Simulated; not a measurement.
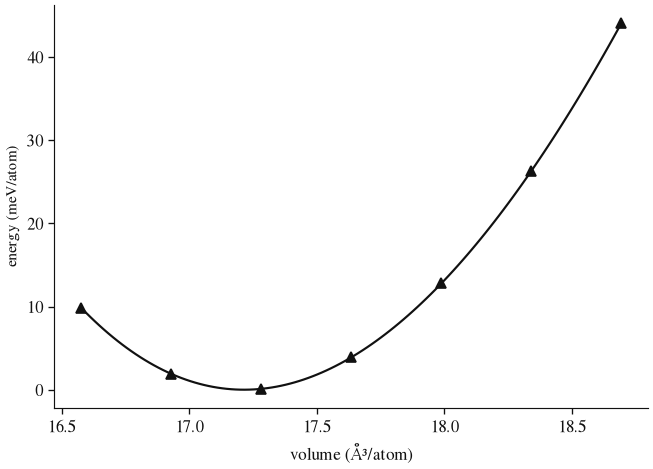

Plotted: energy against volume for Ti, space group P6_3/mmc (No. 194).

Structure:
```xyz
2
Lattice="2.9500 0.0000 0.0000 -1.4750 2.5548 0.0000 0.0000 0.0000 4.6800" Properties=species:S:1:pos:R:3 pbc="T T T"
Ti    1.4750    0.8516    3.5100
Ti    0.0000    1.7032    1.1700
```

How it was computed, with an electronic-structure code: plane-wave DFT, no spin polarisation; energies at scaled volumes of the given cell, shape and fractions fixed, counted from the fit's minimum, third-order Birch-Murnaghan fit. Level: HSE06.

k mesh 6×6×4; occupations Fermi–Dirac; smearing width 0.05 eV; potentials built-in PAW; wave cutoff 420 eV; density cutoff 1680 eV.

This calculation gives: equilibrium volume 17.21 Å³/atom and bulk modulus 126 GPa.

Now the level changes from HSE06 to PBE0. Predict the effect.

The equilibrium volume hardly changes (17.21 and 17.19 Å³/atom) and the bulk modulus rises from 126 to 131 GPa (+4.0 %).

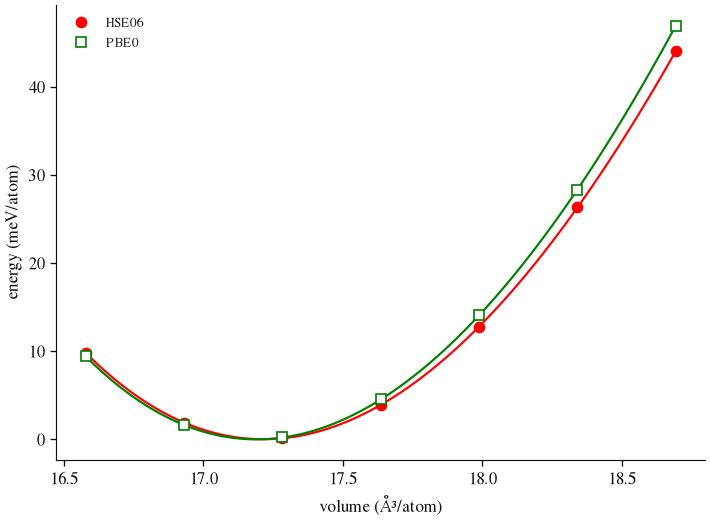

The two results together.

For both, limits of the calculation: coarse k mesh; the atomic fractions, and in a volume scan the shape, are frozen while scaling, which makes layered, chain and framework solids too stiff.

V0 and the bulk modulus come from third-order Birch–Murnaghan fits.

Timing: 16 timed runs behind this (inputs of 2 atoms) took 17 s to 3.5 min of wall time each (median 26 s), on 2 threads of AMD EPYC 7R13 (Zen 3), plus one NVIDIA H100 GPU for 14 of the runs. The hosts were shared, so the times are rough. The program was a development build.
